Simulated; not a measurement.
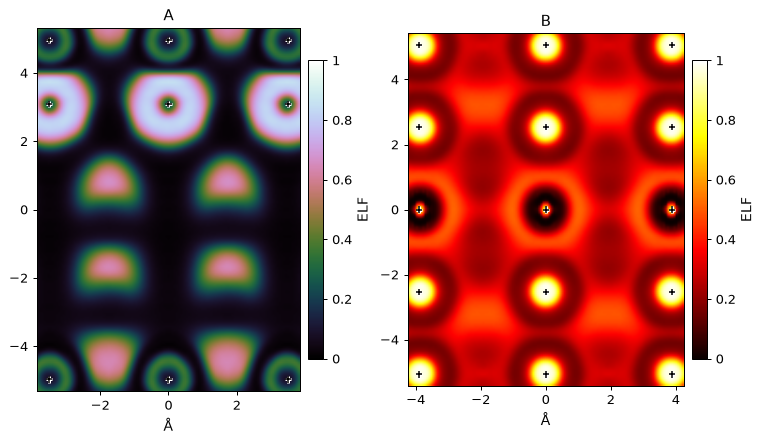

The ELF of 2 systems, each on a plane through atoms (crosses mark nuclei in the plane).

Method: DFT PBE, scalar-relativistic, plane waves, PAW.

System 1: MgO, the (100) plane of the conventional cell. Space group P6₃mc; a cell that goes back to a database of computed crystals (as listed there, or changed since), not necessarily the ambient phase; not relaxed (largest force 1.1 eV/Å); computed pressure about −6 GPa in this cell; PAW files of the earlier set (soft_1).

```xyz
8
Lattice="3.5047 0.0000 0.0000 -1.7523 3.0352 0.0000 0.0000 0.0000 9.9491" Properties=species:S:1:pos:R:3 pbc="T T T"
Mg    0.0000    2.0234    9.6456
Mg    0.0000    0.0000    2.1970
Mg    0.0000    0.0000    7.1715
Mg    1.7524    1.0117    4.6710
O     0.0000    2.0234    7.7607
O     0.0000    0.0000    5.2695
O     0.0000    0.0000    0.2949
O     1.7524    1.0117    2.7862
```

System 2: AlNi3, the (100) plane of the conventional cell. Space group R-3m; a cell that goes back to a database of computed crystals (as listed there, or changed since), not necessarily the ambient phase; computed pressure about 6 GPa in this cell; computed without spin polarisation; PAW files of the earlier set (soft_1).

```yaml
crystal:
  lattice:
    - [2.75420, 0.00000, -2.75420]
    - [-2.75420, 2.75420, 0.00000]
    - [5.85267, 5.85267, 5.85267]
  atoms:
    - { symbol: Al, position: [0.33333, 0.66667, 0.16667] }
    - { symbol: Al, position: [0.00000, 0.00000, 0.50000] }
    - { symbol: Al, position: [0.66667, 0.33333, 0.83333] }
    - { symbol: Ni, position: [0.00000, 0.00000, 0.25000] }
    - { symbol: Ni, position: [0.66667, 0.33333, 0.58333] }
    - { symbol: Ni, position: [0.33333, 0.66667, 0.91667] }
    - { symbol: Ni, position: [0.00000, 0.00000, 0.00000] }
    - { symbol: Ni, position: [0.66667, 0.33333, 0.33333] }
    - { symbol: Ni, position: [0.33333, 0.66667, 0.66667] }
    - { symbol: Ni, position: [0.66667, 0.33333, 0.08333] }
    - { symbol: Ni, position: [0.33333, 0.66667, 0.41667] }
    - { symbol: Ni, position: [0.00000, 0.00000, 0.75000] }
```

Match each panel to its system.

Answer. Panel A is system 1, MgO: the plane holds Mg and O. Mg–O (1.88 Å): the ELF peaks at about 0.85 in the valence shell of O, 0.7 Å from its nucleus, and is about 0.40 at the midpoint: a largely ionic contact. Panel B is system 2, AlNi3: the plane holds Al and Ni. Ni–Ni (2.53 Å): the ELF is about 0.25 at the midpoint (no shared electron pair shows on this line).

Time and hardware: two timed runs behind this (PBE single point; inputs of 4 to 8 atoms) took 21 s of wall time each, on 2 to 4 threads of Arm Neoverse N1. Launch command of the longer: `dft run input.yaml --threads 4 --pin off --max-ram 8192MiB --backend cpu --events-out ev --progress --plain --runs-dir out`. The hosts were shared, so the times are rough. The program was a development build.
